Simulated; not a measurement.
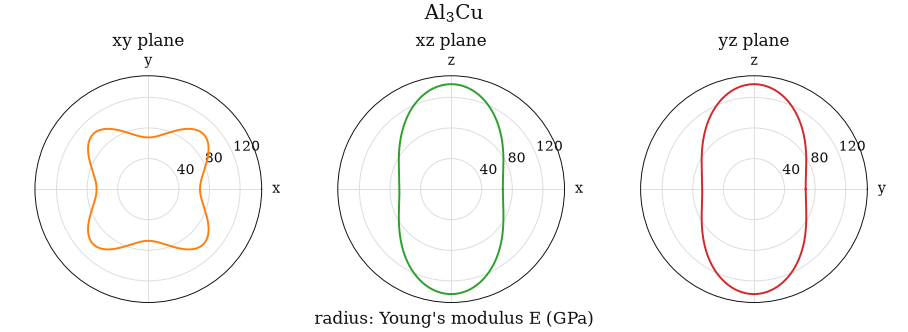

Computed with an electronic-structure code: elastic stress-strain coefficients at zero temperature from small strains of the given cell, Voigt order xx yy zz yz xz xy, Cartesian axes of the cell vectors; plane waves with PAW datasets, Γ-centred k mesh. Level: PBE, no spin polarisation.

- wave cutoff: 420 eV
- k mesh: 16×16×6
- occupations: Fermi–Dirac
- smearing width: 0.15 eV
- ions: relaxed
- strain amplitude: 0.005

Starting cell:
```
CELL_PARAMETERS angstrom
2.80960 0.00000 0.00000
0.00000 2.80960 0.00000
0.00000 0.00000 7.64462
ATOMIC_POSITIONS crystal
Al 0.00000 0.00000 0.50000
Al 0.50000 0.50000 0.22347
Al 0.50000 0.50000 0.77653
Cu 0.00000 0.00000 0.00000
```

Caption: Young's modulus as a function of direction in the xy, xz and yz planes for Al₃Cu, space group P4/mmm (No. 123).

Over all directions E runs from 68 to 137 GPa, a ratio of 2.0. E is 68 GPa along x, 68 GPa along y and 137 GPa along z, and 102 GPa along the body diagonal x + y + z. The Hill averages are K = 92 GPa and G = 37 GPa, Poisson's ratio 0.33; K/G = 2.51, above Pugh's empirical 1.75, a sign of ductile behaviour in a metal.

Caveats: metal sensitive to the k mesh.

Cost: the PBE elastic-constant run behind this (4 atoms in its input) took 6 min of wall time on one thread of Intel Xeon 6975P-C (Granite Rapids), with a peak memory of 0.76 GiB. Command: `dft run input.yaml --threads 1 --pin off --max-ram 3072MiB --backend cpu --events-out ev --progress --plain --runs-dir out`. The host was shared, and the program was a development build.
